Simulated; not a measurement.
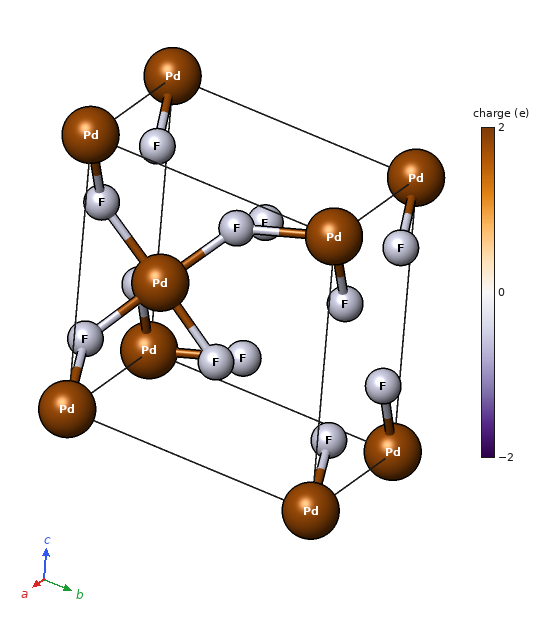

An orthographic ball-and-stick view of the structure, slightly off an axis. The wireframe shows the simulation cell. The atoms of this PdF4 cell are coloured by their Bader charge.

The numbers come from an electronic-structure code, DFT, PAW plane waves, PBE, using plane-wave cutoff 420 eV, a 6×6×6 k-point grid, Gaussian smearing of 0.023 eV, no spin polarisation.

Q: What do the colours say about charge transfer?

A: Most positive: Pd; most negative: F. Charges: about Pd +1.8 e; F -0.5 to -0.4 e.

The geometry is that of a structure as deposited in the Crystallography Open Database, scaled to 98.8 % of the listed volume, without relaxation. A calculation with the program used it as input.

At this level of theory the cell isn't at rest (forces up to 4.4 eV/Å), so its distances can differ from those at equilibrium, the more so the softer the solid.

Run time: the run behind this (10 atoms in its input) took 2.5 min (wall time) on one thread (processor not recorded). The program was a development build.
